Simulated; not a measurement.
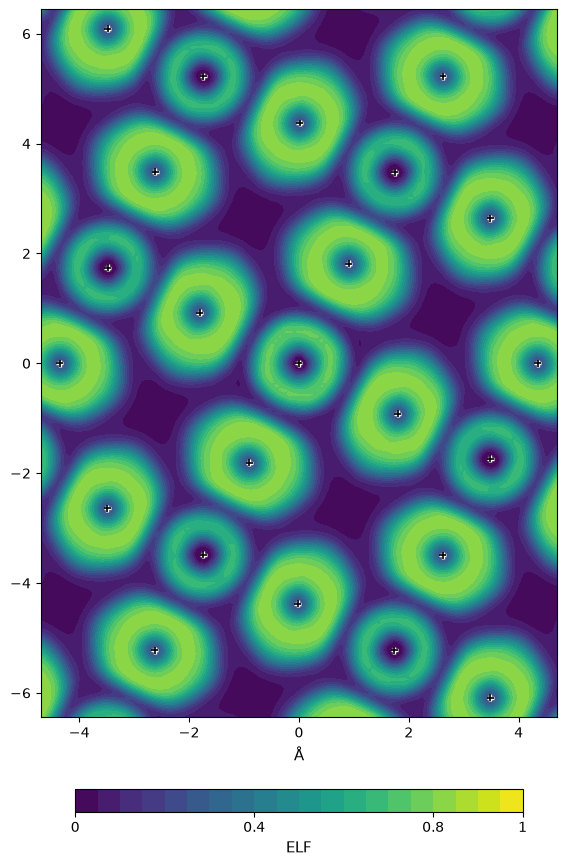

The ELF on a plane through atoms (crosses mark nuclei in the plane).

All numbers below come from DFT PBEsol, scalar-relativistic, plane waves, PAW.

Candidates:
A. ZnS, a = 5.36 Å, b = 5.36 Å, c = 5.36 Å, α = 90.00°, β = 90.00°, γ = 90.00°. Space group F-43m; a structure from a database of computed crystals, not necessarily the ambient phase.
B. GdZr$_{5}$Si$_{6}$O$_{24}$ (cell with a defect), a = 6.62 Å, b = 6.62 Å, c = 10.11 Å, α = 109.09°, β = 109.09°, γ = 90.00°. Spin-polarised.
C. Sr$_{7}$ScTi$_{6}$O$_{21}$ (cell with a defect), a = 6.74 Å, b = 8.70 Å, c = 8.70 Å, α = 113.58°, β = 104.96°, γ = 104.96°. The program warned that a starting moment wasn't kept; spin-polarised, but the moments vanished.

Which system is this?

Answer. Candidate C: Sr$_{7}$ScTi$_{6}$O$_{21}$ on the (101) plane of the calculation cell, which holds Sc, Ti and O. Ti–O (1.87 Å): the ELF peaks at about 0.85 in the valence shell of O, 0.6 Å from its nucleus, and is about 0.25 at the midpoint; no shared electron pair shows on this line. Sc–O (2.02 Å): the ELF peaks at about 0.85 in the valence shell of O, 0.6 Å from its nucleus, and drops to about 0.15 between the two atoms: no localised pair shows between them.

Wall-clock times: PBEsol cell relaxation (2 atoms), 1.8 s; PBEsol relaxation (2 runs, 35 to 36 atoms), 50 to 80 s each. They ran on 8 threads of Arm Neoverse V1 or Arm Neoverse V2. The times give a sense of scale, and aren't a controlled comparison. The hosts were shared, and the program was a development build.
